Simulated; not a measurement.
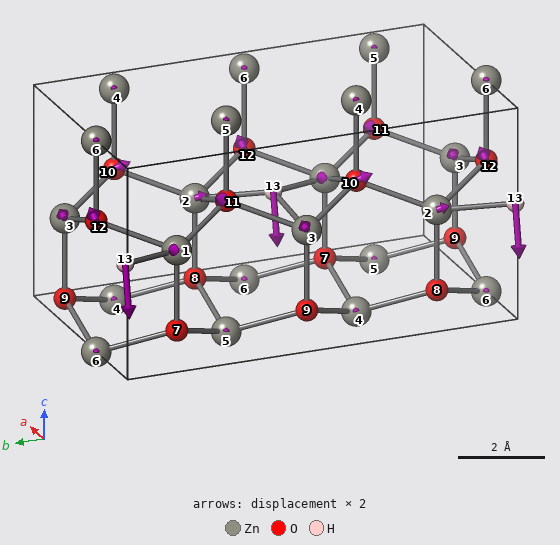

This is a relaxation of a defect cell of composition Zn$_{6}$HO$_{6}$ (cell charge −1). The starting structure is drawn; purple arrows show the displacements, magnified 2 times.

Style: ball-and-stick. Shown: the conventional cell (2 times the calculation's cell), from a free direction. Lengths and directions refer to the drawn axes.

Case: H interstitial, charge -1, atoms relaxed.

All numbers below come from an electronic-structure code, DFT PBE, scalar-relativistic, plane waves, PAW.

Input file:
```yaml
crystal:
  lattice:
    - [0.0, 0.0, -5.2932332271]
    - [1.0e-10, 5.6800714933, 0.0]
    - [4.9190862085, -2.8400357467, 0.0]
  atoms:
    - { symbol: Zn, position: [0.4993955892, 0.3333333333, 0.3333333333] }
    - { symbol: Zn, position: [0.4993955892, 0.6666666667, 0.0] }
    - { symbol: Zn, position: [0.4993955892, 0.0, 0.6666666667] }
    - { symbol: Zn, position: [0.9993955892, 0.3333333333, 0.0] }
    - { symbol: Zn, position: [0.9993955892, 0.6666666667, 0.6666666667] }
    - { symbol: Zn, position: [0.9993955892, 0.0, 0.3333333333] }
    - { symbol: O, position: [0.1202944108, 0.3333333333, 0.3333333333] }
    - { symbol: O, position: [0.1202944108, 0.6666666667, 0.0] }
    - { symbol: O, position: [0.1202944108, 0.0, 0.6666666667] }
    - { symbol: O, position: [0.6202944108, 0.3333333333, 0.0] }
    - { symbol: O, position: [0.6202944108, 0.6666666667, 0.6666666667] }
    - { symbol: O, position: [0.6202944108, 0.0, 0.3333333333] }
    - { symbol: H, position: [0.5392411767, -0.0001241193, 0.0235714974] }
total_charge: -1
basis:
  ecutwfc: 420
  xc_grid: 2
kpoints:
  mp_grid: { grid: [3, 3, 3], shift: [0.0, 0.0, 0.0] }
hamiltonian:
  xc: pbe
scf:
  occupations: { method: gaussian, width: 0.02 }
output:
  forces: true
  stress: false
  eigenvalues: true
relax:
  adjacent_minimum: "off"
  f_tol: 0.02
  max_steps: 60
```

Run as
```bash
dft run input.yaml --threads 4 --pin off --max-ram 10240MiB --backend cpu --events-out ev --progress --plain --runs-dir out
```

Q: Atoms of which element are displaced furthest, and by how much?

A: Hydrogen: up to 0.67 Å, against 0.23 Å for oxygen.

Q: What happened in the run?

A: After 5 accepted moves (6 points after the start) the energy has fallen by 1.449 eV per cell of the calculation. The largest force component goes from 2.2 to 0.017 eV/Å. 1 step only repeated the SCF at the same geometry. The atom that moves furthest is H13 (0.67 Å roughly along [−1 0 −3]). By element the largest moves are H 0.67 Å, O 0.23 Å, Zn 0.18 Å. The cell stays as it was. Some distances before and after: Zn3–H13 2.039 → 1.807 Å, Zn1–O10 1.999 → 2.055 Å, Zn1–O7 2.007 → 2.056 Å, Zn4–O10 2.007 → 1.967 Å. Bond angles that change, for instance: O10–Zn2–H13 154.5° → 176.0°, O12–Zn2–H13 56.1° → 76.7°, O8–Zn2–H13 96.6° → 79.0°.

Limits of the set-up: the periodic images lie only 5.3 Å apart, so the values are limited by the cell's size; the cell is charged, on a uniform background, and energies carry no finite-size correction.

A run of the PBE relaxation behind this (13 atoms in its input) took 34 s of wall time on 4 threads of Arm Neoverse V2, with a peak memory of 0.56 GiB. The host was shared, and the program was a development build.
